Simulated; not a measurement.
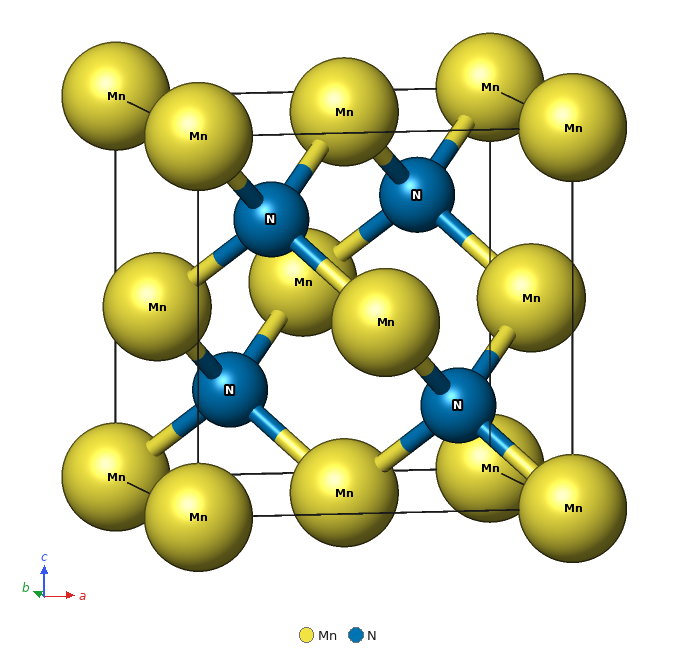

Shown here is a ball-and-stick view of the crystal, taken slightly off an axis. The conventional unit cell is drawn as a box.

Contacts drawn as bonds: Mn–N up to 2.22 Å (cut-off distances).

Read off the composition.

MnN. The cell holds 4 Mn, 4 N, counting shared atoms by their share.

State the lattice type.

Face-centred cubic.

What structure family is shown?

Zinc blende (sphalerite type).

The structure was taken from a structure listed in the Materials Project. The cell was then strained or its atoms displaced on purpose. The program was used for an electronic-structure calculation on it.

At this level of theory the cell isn't at rest (compressed, at 33 GPa), so its distances can differ from those at equilibrium, the more so the softer the solid.

The PBEsol single point behind this (4 atoms in its input) took 8.6 s (wall time) on one thread (processor not recorded). The program was a development build.
